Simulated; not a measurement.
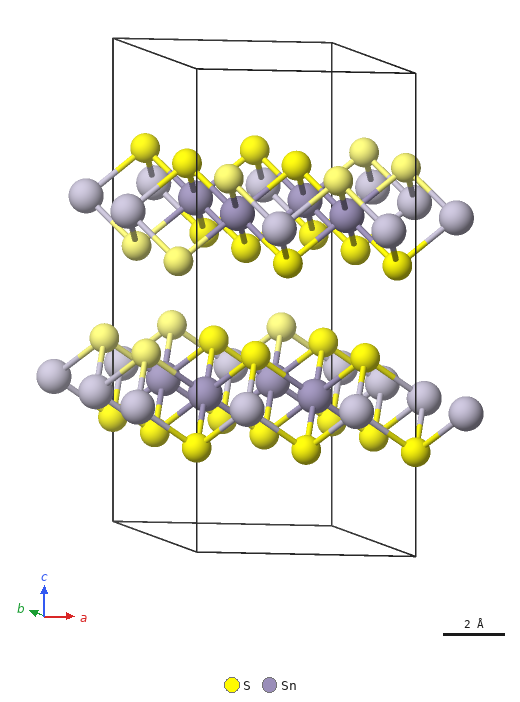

**Figure 1.** The starting structure (ball-and-stick view of the 2 × 2 repeat of the cell, with the vacuum cut short, seen slightly off an axis; neighbours outside the cell are drawn fainter). An atom can appear more than once, as a periodic image.

**SnS2: geometry relaxation (part 1 of 2)**

- system: SnS2 (slab, 6 atoms in the cell)
- method: DFT PBE+D3(BJ), scalar-relativistic, plane waves, PAW, no spin polarisation

The structure derives from a Materials Project entry. The input holds or restrains some coordinates. Forces given for the steps count only the free coordinates.

Input
```yaml
crystal:
  lattice:
    - [3.6646491387, 0.0, 0.0]
    - [-1.8323245694, 3.1736792501, 0.0]
    - [0.0, 0.0, 23.4365428996]
  atoms:
    - { symbol: S, position: [0.0, 0.0, 0.1920078409] }
    - { symbol: Sn, position: [0.3333333333, 0.6666666667, 0.2553249051] }
    - { symbol: S, position: [0.6666666667, 0.3333333333, 0.3185727668] }
    - { symbol: S, position: [0.8333333333, 1.0, 0.4584107489] }
    - { symbol: Sn, position: [0.5, 0.3333333333, 0.5216572384] }
    - { symbol: S, position: [0.1666666667, 0.6666666667, 0.5849694119] }
basis:
  ecutwfc: 420
kpoints:
  mp_grid: { grid: [9, 9, 1] }
hamiltonian:
  xc: pbe
  dispersion: d3bj
scf:
  occupations: { method: gaussian, width: 0.05 }
output:
  forces: true
  eigenvalues: true
relax:
  adjacent_minimum: "off"
  f_tol: 0.003
  max_steps: 20
  constraints: [{ site: 0 }, { sites: [1, 2, 3, 4, 5], fix: xy }]
efield:
  axis: 3
  dipole_correction: true
  ramp_width: 0.04
```

Machine: 4 threads of Arm Neoverse N1, 98 GiB of memory available, shared host.

Command:
```bash
dft run input.yaml --threads 4 --pin off --max-ram 12288MiB --backend cpu --events-out ev --progress --plain --runs-dir out
```

The program's output
```
Engine: dft, aarch64-unknown-linux-gnu
Pseudopotentials: kind: paw
Pseudopotential: S, paw, valence charge 6, recommended cutoff 420 eV (normal), S.paw
Pseudopotential: Sn, paw, valence charge 14, recommended cutoff 420 eV (normal), Sn.paw
Functional definition: PBE
  parameter kappa = 0.804
  parameter beta = 0.06672455060314922
  exchange = pbe_x(kappa = kappa, mu = beta*pi^2/3)
  correlation = pbe_c(beta = beta)
Crystal: 6 atoms, lattice volume = 272.577 Å³
Basis set: ecut = 420 eV, 5287 PW (Γ), exchange–correlation on 50×50×320 points (8 copies of the dense FFT grid, shifted against one another)
Bands: 32, of which v1, the nominal top of the filled ones, is band 26 counted from 1 (25 counted from 0)
Symmetry: 1 space group operations
Space group: P1 (ITA 1), of the structure as read, at distance tolerance 6.5e-5 Å
k-points: 41 of 81 (time reversal used)
Non-local potential: S, projectors of the file, l = 0: 2, l = 1: 2, l = 2: 2
Non-local potential: Sn, projectors of the file, l = 0: 2, l = 1: 2, l = 2: 2, l = 3: 2
PAW form: soft (Blöchl's): semilocal exchange-correlation on the pseudo side does not see the compensation charge
PAW one-centre angular grid: S, 110 points (default); XC on 64 Gauss nodes
PAW one-centre angular grid: Sn, 590 points (default); XC on 64 Gauss nodes
Initial density: superposition of atomic densities (neutral atoms: chi_scale 0, normalization atom), corrected by the library's trained network
Initial wavefunctions: pseudopotential atomic-orbital guess
Functional: x = pbe(κ = 0.804, μ = 0.2195149727645171), c = pbe(β = 0.06672455060314922)
SCF iter   1: F=—  HF=-15660.528091 eV  |F-HF|=—  |Δ(HF+E_count)|=         —  Δρ=1.05e-3  dr2=7.18e-3  ethr=1.77e-3  p=0.001 e·Å  D=9.60e-4 V/Å  ΔV_dip=-0.02 eV  dr2_dipole=9.60e-6  V_vac-E_F(+/−)=5.83/5.85 eV  ⟨swp⟩=11.5  Hψ=8108  notcnv=0
efield: sawtooth ramp at fractional position 0.8685 (placed from the atoms, in the widest stretch of the axis that holds none; the zero of the levels goes with the place), width 0.0400; the density the first Hamiltonian is built on has a dipole p = 0.001 e·Å; the dipole correction subtracts the counter field D = 9.60e-4 V/Å, which shifts the + side's vacuum level by -0.02 eV against the − side's; the planar-averaged density in the ramp window peaks in size at 3.8e-5 e/Å³
preconditioner: auto → Resta (q_TF=auto, 2.070 Å⁻¹)  ε∞=2.1  [insulator: Δε(μ)=1.488 eV  Ē_g=15.484 eV  σ=0.050 eV  W_gap=1.00  n_scr=44 (ndim 8)  ℏωp=16.2 eV  f_vac=0.475  D(μ)=0.00/eV (n_scr^D=0)  ε∞_Penn≈2.1  vacuum switching on, ρ_ref=1.7e-2 e/Å³]
SCF iter   2: F=—  HF=-15660.525963 eV  |F-HF|=—  |Δ(HF+E_count)|=   2.13e-3  Δρ=7.20e-4  dr2=6.42e-3  ethr=1.38e-5  p=-0.000 e·Å  D=-1.06e-4 V/Å  ΔV_dip=0.00 eV  dr2_dipole=1.49e-5  V_vac-E_F(+/−)=5.98/5.98 eV  ⟨swp⟩=2.4  Hψ=2802  notcnv=0  defer=57
SCF iter   3: F=—  HF=-15660.525548 eV  |F-HF|=—  |Δ(HF+E_count)|=   4.15e-4  Δρ=4.05e-4  dr2=1.11e-3  ethr=1.23e-5  p=0.001 e·Å  D=5.15e-4 V/Å  ΔV_dip=-0.01 eV  dr2_dipole=2.81e-6  V_vac-E_F(+/−)=5.94/5.95 eV  ⟨swp⟩=2.0  Hψ=1475  notcnv=0  defer=57
SCF iter   4: F=—  HF=-15660.525925 eV  |F-HF|=—  |Δ(HF+E_count)|=   3.77e-4  Δρ=1.71e-4  dr2=8.76e-5  ethr=2.13e-6  p=0.000 e·Å  D=1.89e-4 V/Å  ΔV_dip=-0.00 eV  dr2_dipole=4.50e-10  V_vac-E_F(+/−)=5.98/5.98 eV  ⟨swp⟩=2.6  Hψ=2007  notcnv=0  defer=57
SCF iter   5: F=—  HF=-15660.526110 eV  |F-HF|=—  |Δ(HF+E_count)|=   1.85e-4  Δρ=7.51e-5  dr2=1.20e-5  ethr=1.68e-7  p=0.000 e·Å  D=1.94e-4 V/Å  ΔV_dip=-0.00 eV  dr2_dipole=1.56e-7  V_vac-E_F(+/−)=5.99/6.00 eV  ⟨swp⟩=2.1  Hψ=1685  notcnv=0  defer=57
SCF iter   6: F=—  HF=-15660.526135 eV  |F-HF|=—  |Δ(HF+E_count)|=   2.55e-5  Δρ=3.00e-5  dr2=1.30e-5  ethr=2.30e-8  p=-0.000 e·Å  D=-1.82e-4 V/Å  ΔV_dip=0.00 eV  dr2_dipole=6.74e-6  V_vac-E_F(+/−)=6.00/6.00 eV  ⟨swp⟩=2.1  Hψ=2322  notcnv=0  defer=57
SCF iter   7: F=—  HF=-15660.526133 eV  |F-HF|=—  |Δ(HF+E_count)|=   2.28e-6  Δρ=1.16e-5  dr2=5.67e-7  ethr=2.30e-8  p=0.000 e·Å  D=1.69e-4 V/Å  ΔV_dip=-0.00 eV  dr2_dipole=8.95e-8  V_vac-E_F(+/−)=6.00/6.01 eV  ⟨swp⟩=2.0  Hψ=1495  notcnv=0  defer=57
SCF iter   8: F=-15660.526133 eV  HF=-15660.526133 eV  |F-HF|=9.41e-8  |Δ(HF+E_count)|=   6.97e-8  Δρ=4.43e-6  dr2=5.50e-8  ethr=4.33e-10  p=0.000 e·Å  D=1.31e-4 V/Å  ΔV_dip=-0.00 eV  dr2_dipole=1.02e-11  V_vac-E_F(+/−)=6.00/6.00 eV  ⟨swp⟩=13.1  Hψ=6530  notcnv=0
SCF 1 converged in 8 iterations: F = -15660.526133 eV  dr2 = 5.50e-8
  greatest PAW one-centre occupation: 0.993 electrons in one spin orbital (limit 2), on the Sn atom at site 4 (counted from 0), in its partial waves of l = 2
relax step   1: F+E_penalty+E_count = -15660.52613276 eV  Δ(F+E_penalty+E_count) = +0.000e0 eV  max|allowed force component| = 4.366e-2 eV/Å  Δτ_max = 0.0000 Å  (8 SCF iters, dr2 threshold 2.25e-7 eV, accepted)
Initial density: handed on by an earlier stage of this run
Initial wavefunctions: those handed on with the density
iter 1 solved again at ethr=1.93e-4 eV; its pass at ethr=3.10e-3 eV (dr2=1.00e-1 eV) is discarded
SCF iter   1: F=—  HF=-15660.552439 eV  |F-HF|=—  |Δ(HF+E_count)|=         —  Δρ=8.02e-3  dr2=1.02e-1  ethr=1.93e-4  p=0.000 e·Å  D=1.31e-4 V/Å  ΔV_dip=-0.00 eV  dr2_dipole=2.00e-3  V_vac-E_F(+/−)=6.01/6.01 eV  ⟨swp⟩=1.6  Hψ=6726  notcnv=0  defer=75
efield: sawtooth ramp at fractional position 0.8685 (handed on by an earlier solve), width 0.0400; the density the first Hamiltonian is built on has a dipole p = 0.000 e·Å; the dipole correction subtracts the counter field D = 1.31e-4 V/Å, which shifts the + side's vacuum level by -0.00 eV against the − side's; the planar-averaged density in the ramp window peaks in size at 1.3e-7 e/Å³
preconditioner: auto → Resta (q_TF=auto, 2.070 Å⁻¹)  ε∞=2.1  [insulator: Δε(μ)=1.430 eV  Ē_g=15.485 eV  σ=0.050 eV  W_gap=1.00  n_scr=44 (ndim 8)  ℏωp=16.2 eV  f_vac=0.481  D(μ)=0.00/eV (n_scr^D=0)  ε∞_Penn≈2.1  vacuum switching on, ρ_ref=1.7e-2 e/Å³]
SCF iter   2: F=—  HF=-15660.538133 eV  |F-HF|=—  |Δ(HF+E_count)|=   1.43e-2  Δρ=3.78e-3  dr2=4.07e-2  ethr=1.93e-4  p=0.019 e·Å  D=1.27e-2 V/Å  ΔV_dip=-0.30 eV  dr2_dipole=5.80e-3  V_vac-E_F(+/−)=5.78/6.08 eV  ⟨swp⟩=2.6  Hψ=1737  notcnv=0  defer=75
SCF iter   3: F=—  HF=-15660.539352 eV  |F-HF|=—  |Δ(HF+E_count)|=   1.22e-3  Δρ=2.74e-3  dr2=5.52e-2  ethr=7.82e-5  p=-0.018 e·Å  D=-1.19e-2 V/Å  ΔV_dip=0.28 eV  dr2_dipole=1.31e-2  V_vac-E_F(+/−)=6.19/5.91 eV  ⟨swp⟩=3.1  Hψ=1918  notcnv=0  defer=75
SCF iter   4: F=—  HF=-15660.532364 eV  |F-HF|=—  |Δ(HF+E_count)|=   6.99e-3  Δρ=3.29e-4  dr2=4.84e-4  ethr=7.82e-5  p=0.003 e·Å  D=1.99e-3 V/Å  ΔV_dip=-0.05 eV  dr2_dipole=1.21e-4  V_vac-E_F(+/−)=5.99/6.04 eV  ⟨swp⟩=2.1  Hψ=1691  notcnv=0  defer=74
SCF iter   5: F=—  HF=-15660.532554 eV  |F-HF|=—  |Δ(HF+E_count)|=   1.90e-4  Δρ=2.61e-4  dr2=1.07e-3  ethr=9.30e-7  p=-0.001 e·Å  D=-9.70e-4 V/Å  ΔV_dip=0.02 eV  dr2_dipole=2.06e-4  V_vac-E_F(+/−)=6.01/5.99 eV  ⟨swp⟩=2.0  Hψ=2144  notcnv=0  defer=74
SCF iter   6: F=—  HF=-15660.532424 eV  |F-HF|=—  |Δ(HF+E_count)|=   1.30e-4  Δρ=8.00e-5  dr2=1.51e-5  ethr=9.30e-7  p=0.001 e·Å  D=8.68e-4 V/Å  ΔV_dip=-0.02 eV  dr2_dipole=2.80e-7  V_vac-E_F(+/−)=6.00/6.02 eV  ⟨swp⟩=2.0  Hψ=1531  notcnv=0  defer=74
SCF iter   7: F=—  HF=-15660.532481 eV  |F-HF|=—  |Δ(HF+E_count)|=   5.70e-5  Δρ=2.18e-5  dr2=2.81e-6  ethr=2.90e-8  p=0.001 e·Å  D=8.44e-4 V/Å  ΔV_dip=-0.02 eV  dr2_dipole=3.51e-8  V_vac-E_F(+/−)=6.00/6.02 eV  ⟨swp⟩=2.0  Hψ=1846  notcnv=0  defer=74
iter 8 did not close the SCF: its close was put off until two iterations running show no level that it waits for move by more than its bar (scf_convergence_deferred on its scf_iter line)
SCF iter   8: F=-15660.532481 eV  HF=-15660.532481 eV  |F-HF|=1.36e-8  |Δ(HF+E_count)|=   1.60e-7  Δρ=5.42e-6  dr2=7.68e-8  ethr=2.29e-10  p=0.001 e·Å  D=8.63e-4 V/Å  ΔV_dip=-0.02 eV  dr2_dipole=1.58e-10  V_vac-E_F(+/−)=6.00/6.02 eV  ⟨swp⟩=11.7  Hψ=7633  notcnv=0
iter 9 did not close the SCF: its close was put off until two iterations running show no level that it waits for move by more than its bar (scf_convergence_deferred on its scf_iter line)
SCF iter   9: F=-15660.532481 eV  HF=-15660.532481 eV  |F-HF|=4.26e-9  |Δ(HF+E_count)|=   3.27e-8  Δρ=1.83e-6  dr2=1.21e-8  ethr=1.48e-10  p=0.001 e·Å  D=8.52e-4 V/Å  ΔV_dip=-0.02 eV  dr2_dipole=1.88e-10  V_vac-E_F(+/−)=6.00/6.02 eV  ⟨swp⟩=3.0  Hψ=4638  notcnv=0
SCF iter  10: F=-15660.532481 eV  HF=-15660.532481 eV  |F-HF|=1.46e-11  |Δ(HF+E_count)|=  9.60e-10  Δρ=4.03e-7  dr2=6.57e-10  ethr=2.34e-11  p=0.001 e·Å  D=8.50e-4 V/Å  ΔV_dip=-0.02 eV  dr2_dipole=8.72e-15  V_vac-E_F(+/−)=6.00/6.02 eV  ⟨swp⟩=2.0  Hψ=4116  notcnv=0
SCF 2 converged in 10 iterations: F = -15660.532481 eV  dr2 = 6.57e-10
relax step   2: F+E_penalty+E_count = -15660.53248078 eV  Δ(F+E_penalty+E_count) = -6.348e-3 eV  max|allowed force component| = 9.327e-2 eV/Å  Δτ_max = 0.1950 Å  (10 SCF iters, dr2 threshold 1.19e-7 eV, accepted)
SCF iter   1: F=—  HF=-15660.534883 eV  |F-HF|=—  |Δ(HF+E_count)|=         —  Δρ=1.84e-3  dr2=5.18e-3  ethr=1.00e-4  p=0.001 e·Å  D=8.50e-4 V/Å  ΔV_dip=-0.02 eV  dr2_dipole=5.26e-5  V_vac-E_F(+/−)=6.01/6.03 eV  ⟨swp⟩=5.1  Hψ=3909  notcnv=0  defer=75
efield: sawtooth ramp at fractional position 0.8685 (handed on by an earlier solve), width 0.0400; the density the first Hamiltonian is built on has a dipole p = 0.001 e·Å; the dipole correction subtracts the counter field D = 8.50e-4 V/Å, which shifts the + side's vacuum level by -0.02 eV against the − side's; the planar-averaged density in the ramp window peaks in size at 6.2e-8 e/Å³
preconditioner: auto → Resta (q_TF=auto, 2.070 Å⁻¹)  ε∞=2.1  [insulator: Δε(μ)=1.438 eV  Ē_g=15.498 eV  σ=0.050 eV  W_gap=1.00  n_scr=44 (ndim 8)  ℏωp=16.2 eV  f_vac=0.482  D(μ)=0.00/eV (n_scr^D=0)  ε∞_Penn≈2.1  vacuum switching on, ρ_ref=1.7e-2 e/Å³]
SCF iter   2: F=—  HF=-15660.534089 eV  |F-HF|=—  |Δ(HF+E_count)|=   7.94e-4  Δρ=8.80e-4  dr2=1.78e-3  ethr=9.96e-6  p=0.004 e·Å  D=2.88e-3 V/Å  ΔV_dip=-0.07 eV  dr2_dipole=1.97e-4  V_vac-E_F(+/−)=5.97/6.03 eV  ⟨swp⟩=1.4  Hψ=1948  notcnv=0  defer=75
SCF iter   3: F=—  HF=-15660.534139 eV  |F-HF|=—  |Δ(HF+E_count)|=   4.95e-5  Δρ=5.77e-4  dr2=2.59e-3  ethr=3.43e-6  p=-0.003 e·Å  D=-2.24e-3 V/Å  ΔV_dip=0.05 eV  dr2_dipole=6.21e-4  V_vac-E_F(+/−)=6.05/6.00 eV  ⟨swp⟩=2.0  Hψ=1543  notcnv=0  defer=75
SCF iter   4: F=—  HF=-15660.533809 eV  |F-HF|=—  |Δ(HF+E_count)|=   3.30e-4  Δρ=6.90e-5  dr2=2.17e-5  ethr=3.43e-6  p=0.001 e·Å  D=8.19e-4 V/Å  ΔV_dip=-0.02 eV  dr2_dipole=7.66e-6  V_vac-E_F(+/−)=6.01/6.02 eV  ⟨swp⟩=2.0  Hψ=1517  notcnv=0  defer=75
SCF iter   5: F=—  HF=-15660.533893 eV  |F-HF|=—  |Δ(HF+E_count)|=   8.39e-5  Δρ=5.46e-5  dr2=5.31e-5  ethr=4.17e-8  p=0.000 e·Å  D=9.50e-5 V/Å  ΔV_dip=-0.00 eV  dr2_dipole=1.04e-5  V_vac-E_F(+/−)=6.01/6.01 eV  ⟨swp⟩=3.2  Hψ=2591  notcnv=0  defer=75
SCF iter   6: F=—  HF=-15660.533886 eV  |F-HF|=—  |Δ(HF+E_count)|=   6.52e-6  Δρ=1.54e-5  dr2=1.09e-6  ethr=4.17e-8  p=0.001 e·Å  D=4.93e-4 V/Å  ΔV_dip=-0.01 eV  dr2_dipole=2.78e-9  V_vac-E_F(+/−)=6.01/6.02 eV  ⟨swp⟩=2.0  Hψ=1541  notcnv=0  defer=75
SCF iter   7: F=-15660.533886 eV  HF=-15660.533886 eV  |F-HF|=4.38e-8  |Δ(HF+E_count)|=   1.27e-8  Δρ=5.80e-6  dr2=1.18e-7  ethr=1.05e-9  p=0.001 e·Å  D=4.91e-4 V/Å  ΔV_dip=-0.01 eV  dr2_dipole=5.85e-9  V_vac-E_F(+/−)=6.01/6.02 eV  ⟨swp⟩=13.6  Hψ=6574  notcnv=0
SCF 3 converged in 7 iterations: F = -15660.533886 eV  dr2 = 1.18e-7
relax step   3: F+E_penalty+E_count = -15660.53388629 eV  Δ(F+E_penalty+E_count) = -1.406e-3 eV  max|allowed force component| = 1.659e-2 eV/Å  Δτ_max = 0.0452 Å  (7 SCF iters, dr2 threshold 5.44e-7 eV, accepted)
```

The PBE+D3(BJ) relaxation behind this (6 atoms in its input) took 79 s (wall time) on 4 threads of Arm Neoverse N1. The machine was shared, and the program was a development build.
